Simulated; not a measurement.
System: rocksalt MgSe, space group Fm-3m (No. 225), 2 atoms in the primitive cell; cubic a = 5.451 Å. Run without spin-orbit coupling: PBE, all-electron LAPW, 8×8×8 k mesh, Fermi-Dirac smearing of 0.02 eV. Run with it: PBE, all-electron LAPW, 8×8×8 k mesh, Fermi-Dirac smearing of 0.02 eV. Neither carries moments.

Without spin-orbit coupling the direct gap is 2.60 eV at Γ.

### What does spin-orbit coupling change near the gap?

The threefold valence top at Γ (six states with spin) splits into a fourfold level on top and a twofold one 0.42 eV below it, the split-off level. The vertical gap goes from 2.60 to 2.47 eV at Γ. A third of the splitting is 0.14 eV, which accounts for the change at Γ: the fourfold level rises by about that much. The smallest gap over all k points computed narrows from 1.82 eV (valence top at Γ, conduction bottom at X) to 1.68 eV.

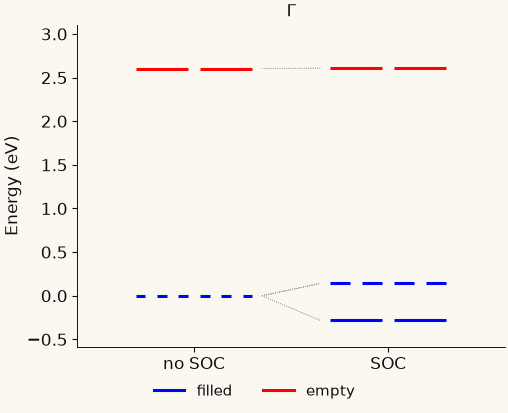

Levels at Γ, each bar one state with spin counted. Zero is the valence top without spin-orbit coupling, and the two sets are aligned on the mean of the six top valence states at Γ.

LDA, GGA and most meta-GGA functionals understate gaps.

Of two timed runs behind this (inputs of 2 atoms), the shorter needed 12 s of wall time and the longer 57 s, on one thread of Arm Neoverse V1. Launch command: `dft run input.yaml --threads 1 --pin off --max-ram 2048MiB --backend cpu --events-out ev --progress --plain --runs-dir out`. The hosts were shared, so the times are rough. The program was a development build.
